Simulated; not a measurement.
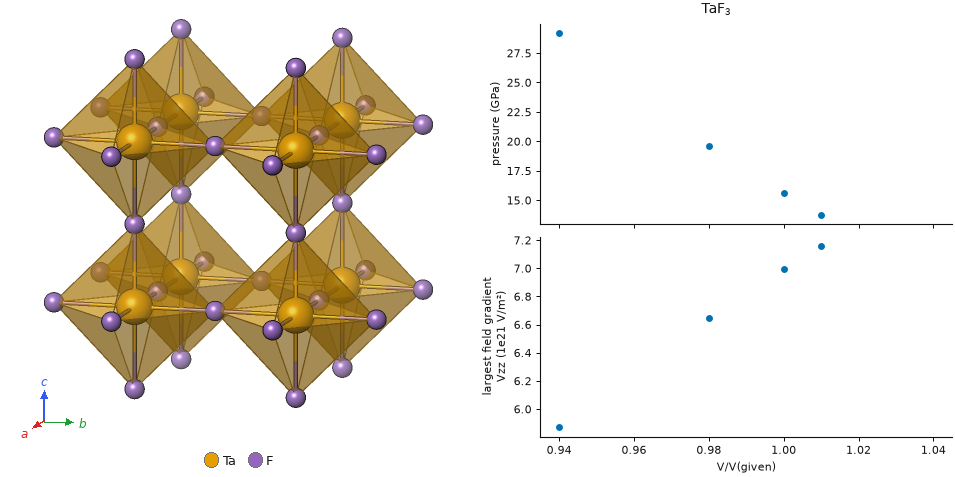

The plot gives the computed pressure and largest field gradient Vzz against V/V(given) for TaF₃, space group Pm-3m (No. 221). The conventional cell is drawn beside the plot.

The given structure:
```
CELL_PARAMETERS angstrom
3.90120 0.00000 0.00000
0.00000 3.90120 0.00000
0.00000 0.00000 3.90120
ATOMIC_POSITIONS crystal
Ta 0.00000 0.00000 0.00000
F 0.50000 0.00000 0.00000
F 0.00000 0.50000 0.00000
F 0.00000 0.00000 0.50000
```

Method: periodic Kohn-Sham DFT of a crystal at fixed atoms, scaled to the stated factor times the given cell; pressure positive in compression. Level: LDA.

method frozen-core PAW; relativity scalar; k mesh 7×7×7; occupations Fermi–Dirac; smearing width 0.03 eV; wave cutoff 420 eV; PAW set soft_2.

V(given) is 14.84 Å³/atom.

The point at V/V(given) 1.04 is left out of the plot. What does the calculation give there?

```tsv
V/V(given)	pressure (GPa)	largest field gradient Vzz (1e21 V/m²)
1.04	8.7	7.649
```

Caveats: PAW files made with PBE; field gradient without spin-orbit coupling on heavy atoms; no gap: field gradients move with the k mesh; no spin-orbit coupling on heavy atoms; the volumes run don't bracket the minimum of the energy, so any equilibrium value is extrapolated.

Timing: 5 timed runs behind this (inputs of 4 atoms) took 1.3 to 27 s of wall time each (median 1.3 s), on one thread of AMD EPYC 9R45 (Zen 5). Launch command: `dft run input.yaml --threads 1 --pin off --max-ram 4096MiB --backend cpu --events-out ev --progress --plain --runs-dir out`. The hosts were shared, and the program was a development build.
